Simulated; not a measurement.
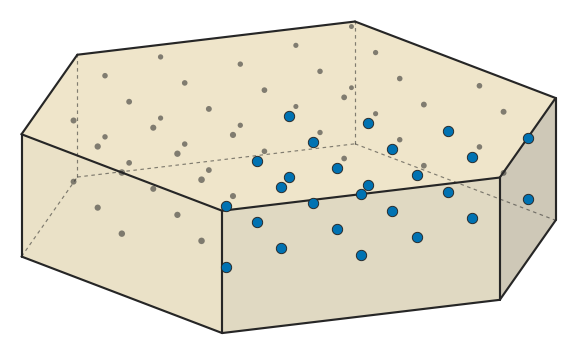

The Γ-centred 6×6×2 k-point mesh of a calculation on HgI2 (DFT, PBE-D3(BJ), plane waves, PAW), folded into the first Brillouin zone of the 6-atom cell that was run; each point of the zone's surface is drawn once. One point of each star is marked in colour. Space group Cmc2_1.

```
CELL_PARAMETERS angstrom
2.36680 -3.70415 0.00000
2.36680 3.70415 0.00000
0.00000 0.00000 13.94300
ATOMIC_POSITIONS crystal
Hg 0.34140 0.65860 0.99610
Hg 0.65860 0.34140 0.49610
I 0.08940 0.91060 0.86320
I 0.91060 0.08940 0.36320
I 0.59310 0.40690 0.12890
I 0.40690 0.59310 0.62890
```

Q: To how many irreducible points do the crystal's point group and time reversal reduce the mesh (magnetic order left aside)?

A: 26 of 72.

Q: List one member of each star with its weight, in the reciprocal vectors of this cell.

A:
| k₁ | k₂ | k₃ | weight |
| --- | --- | --- | --- |
| 0 | 0 | 0 | 1 |
| 0 | 0 | 1/2 | 1 |
| 0 | 1/6 | 0 | 4 |
| −1/6 | 1/6 | 0 | 2 |
| 0 | 1/6 | 1/2 | 4 |
| −1/6 | 1/6 | 1/2 | 2 |
| 1/6 | 1/6 | 0 | 2 |
| −1/6 | 1/3 | 0 | 4 |
| 1/6 | 1/6 | 1/2 | 2 |
| 0 | 1/3 | 0 | 4 |
| −1/6 | 1/3 | 1/2 | 4 |
| −1/3 | 1/3 | 0 | 2 |
| 0 | 1/3 | 1/2 | 4 |
| −1/3 | 1/3 | 1/2 | 2 |
| 1/6 | 1/3 | 0 | 4 |
| 1/6 | 1/3 | 1/2 | 4 |
| −1/6 | 1/2 | 0 | 4 |
| −1/3 | 1/2 | 0 | 4 |
| −1/6 | 1/2 | 1/2 | 4 |
| −1/3 | 1/2 | 1/2 | 4 |
| 0 | 1/2 | 0 | 2 |
| 0 | 1/2 | 1/2 | 2 |
| −1/2 | 1/2 | 0 | 1 |
| −1/2 | 1/2 | 1/2 | 1 |
| 1/3 | 1/3 | 0 | 2 |
| 1/3 | 1/3 | 1/2 | 2 |

Q: How fine is the mesh?

A: Spacing |bᵢ|/nᵢ = 0.263, 0.263, 0.225 1/Å (2π included).

Run time: the PBE-D3(BJ) relaxation behind this (6 atoms in its input) took 68 s on 2 threads (processor not recorded). Command: `dft run input.yaml --threads 2 --pin off --max-ram 29491MiB --backend cpu --events-out ev --progress --plain --runs-dir out`. The program was a development build.
